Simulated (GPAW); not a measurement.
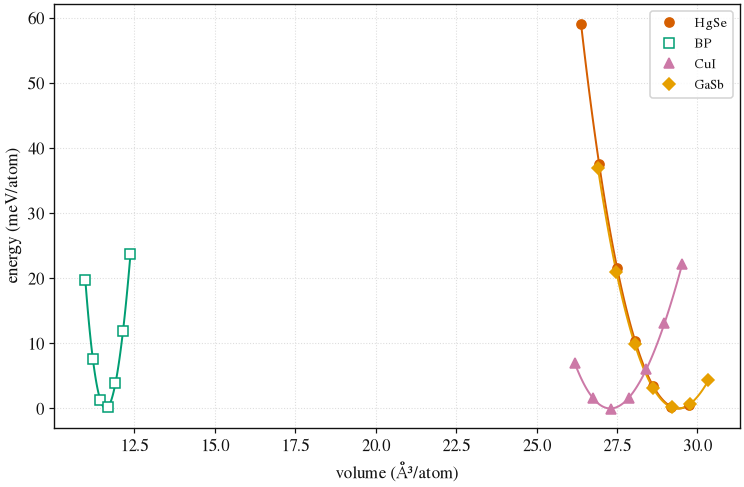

The plot gives the computed energy against volume, with one curve for each compound, for BP, CuI, GaSb and HgSe (all in space group F-43m (No. 216)).

How it was computed, with GPAW 26.7.0: PAW DFT in plane waves, on a grid or in atomic orbitals, no spin polarisation; energies at scaled volumes of the given cell, shape and fractions fixed, counted from the fit's minimum, third-order Birch-Murnaghan fit. Level: PBE with D3.

occupations Fermi–Dirac; smearing width 0.05 eV; potentials GPAW PAW data sets (gpaw data 1.2.1).

Settings that differ: HgSe: wave cutoff 600 eV, k mesh 6×6×6; BP: wave cutoff 800 eV, k mesh 10×10×10; CuI: wave cutoff 600 eV, k mesh 6×6×6; GaSb: wave cutoff 600 eV, k mesh 6×6×6.

Note: spin-orbit coupling left out, heavy elements (HgSe).

The computed values:

HgSe:
| volume (Å³/atom) | energy (meV/atom) |
| --- | --- |
| 26.38 | 59.14 |
| 26.94 | 37.62 |
| 27.51 | 21.57 |
| 28.07 | 10.34 |
| 28.63 | 3.41 |
| 29.19 | 0.28 |
| 29.75 | 0.54 |

BP:
| volume (Å³/atom) | energy (meV/atom) |
| --- | --- |
| 10.98 | 19.69 |
| 11.21 | 7.59 |
| 11.45 | 1.27 |
| 11.68 | 0.20 |
| 11.92 | 3.86 |
| 12.15 | 11.83 |
| 12.38 | 23.68 |

CuI:
| volume (Å³/atom) | energy (meV/atom) |
| --- | --- |
| 26.19 | 6.98 |
| 26.75 | 1.65 |
| 27.30 | −0.01 |
| 27.86 | 1.61 |
| 28.42 | 6.07 |
| 28.97 | 13.07 |
| 29.53 | 22.27 |

GaSb:
| volume (Å³/atom) | energy (meV/atom) |
| --- | --- |
| 26.91 | 36.98 |
| 27.48 | 20.97 |
| 28.05 | 9.90 |
| 28.62 | 3.17 |
| 29.20 | 0.19 |
| 29.77 | 0.66 |
| 30.34 | 4.36 |

Time and hardware: 4 timed runs behind this (PBE+D3 equation of state; inputs of 2 atoms) needed 61 s to 1.7 min of wall time each, on one thread of Arm Neoverse V1 or Arm Neoverse V2. The hosts were shared with other jobs, which can slow a run.
